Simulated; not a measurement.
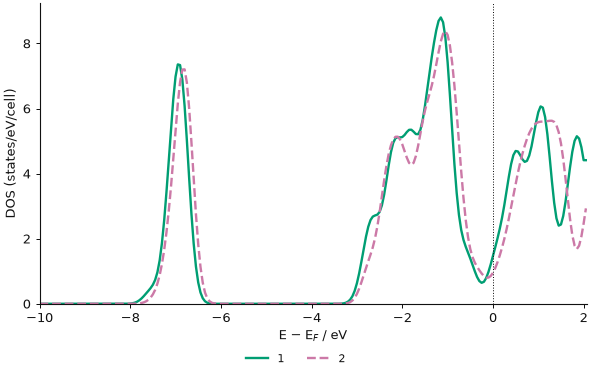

Densities of states of two runs on BaLi₂Si, space group Pmmn, 8 atoms in the cell, each from its own Fermi level, built from the levels of each run's k mesh with Gaussians 0.4 eV wide, which blur the band edges.

Input of the base run:

```
crystal:
  lattice:
    - [4.724237, 0.0, 0.0]
    - [0.0, 6.727552, 0.0]
    - [0.0, 0.0, 6.229215]
  atoms:
    - { symbol: Li, position: [0.0, 0.25, 0.598] }
    - { symbol: Li, position: [0.0, 0.75, 0.598] }
    - { symbol: Li, position: [0.5, 0.25, 0.402] }
    - { symbol: Li, position: [0.5, 0.75, 0.402] }
    - { symbol: Si, position: [0.0, 0.5, 0.302] }
    - { symbol: Si, position: [0.5, 0.0, 0.698] }
    - { symbol: Ba, position: [0.0, 0.0, 0.098] }
    - { symbol: Ba, position: [0.5, 0.5, 0.902] }
  symmetry: { tolerance: 0.0003 }
kpoints:
  mp_grid: { grid: [4, 3, 3], shift: [0, 0, 0] }
magnetization:
  spin_polarized: false
scf:
  occupations: { method: fermi_dirac, width: 0.0589 }
hamiltonian:
  pseudopotentials: { kind: paw }
  xc: r2scan
basis:
  ecutwfc: 500
output:
  forces: true
  stress: true
  eigenvalues: true
```

Launched with:
```bash
dft run input.yaml --threads 1 --pin off --max-ram 2560MiB --backend cpu --events-out ev --progress --plain --runs-dir out
```

The second run changes scf.initial_density.chi_scale from the default to 0.3 and kpoints.mp_grid.grid from [4, 3, 3] to [3, 2, 2].

Question: Which curve is the changed run?

Answer: Curve 1. Both runs have no gap on their mesh. The coarser mesh has fewer levels, so its curve breaks up into taller, sparser peaks. The free energy rises by 1.5 meV an atom. The changed setting is too loose to trust, so the base run is the one to use.

On the base run: The atoms aren't at rest in this cell (largest force 0.7 eV/Å), so the relaxed material can differ.

Time and hardware: of two timed runs behind this (inputs of 8 atoms), the shorter needed 11 s of wall time and the longer 12 s, on one thread (processor not recorded). The program was a development build.
